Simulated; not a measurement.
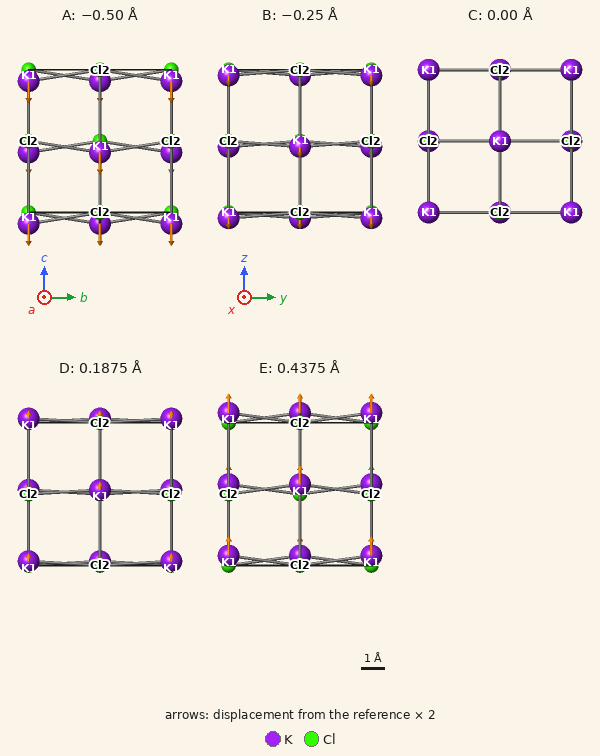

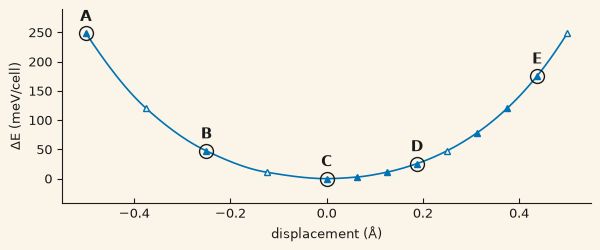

A scan of a crystal of KCl (Fm-3m): the whole K sublattice is shifted rigidly, along Cartesian [0 0 1], all else fixed. The lettered frames are marked on the plot. Hollow markers are points alike by symmetry, not computed again. The picture is a ball-and-stick view of the conventional cell (4 times the calculation's cell), seen along the a axis. Orange arrows: displacements from the reference. Lengths and directions refer to the drawn axes.

Method: DFT r2SCAN, scalar-relativistic, plane waves, PAW. Settings: plane-wave cutoff 500 eV; k-point mesh 6 × 6 × 6; occupations gaussian; smearing width 0.05 eV; no spin polarisation. Energies (free energies at the smearing named) are counted from the cell as listed in its source, which wasn't relaxed.

Question: What does the scan show?

Answer: Of the computed points the lowest is at the displacement 0.00 Å, 0.0 meV/cell. A fit over the points gives a curvature at zero of about 1.4 eV/Å² per cell. The well is symmetric. At the highest point the shortest interatomic distance is 2.66 Å, against 3.16 Å in the reference. The distortion takes the space group from Fm-3m to I4mm.

The computed points:

```
displacement (Å)  ΔE (meV/cell)
         −0.5000          248.3
         −0.3750          120.1
         −0.2500           47.5
         −0.1250           11.0
          0.0000            0.0
          0.0625            2.7
          0.1250           11.0
          0.1875           25.6
          0.2500           47.5
          0.3125           78.3
          0.3750          120.1
          0.4375          175.6
          0.5000          248.3
```

Points that are alike by symmetry were computed once.

Timing: 9 of the runs behind this (r2SCAN single point; inputs of 2 atoms) took 5 to 15 s of wall time each (median 12 s), on one thread of Arm Neoverse N1 or Arm Neoverse V1. Launch command: `dft run input.yaml --threads 1 --pin off --max-ram 2560MiB --backend cpu --events-out ev --progress --plain --runs-dir out`. The hosts were shared with other jobs. The program was a development build.
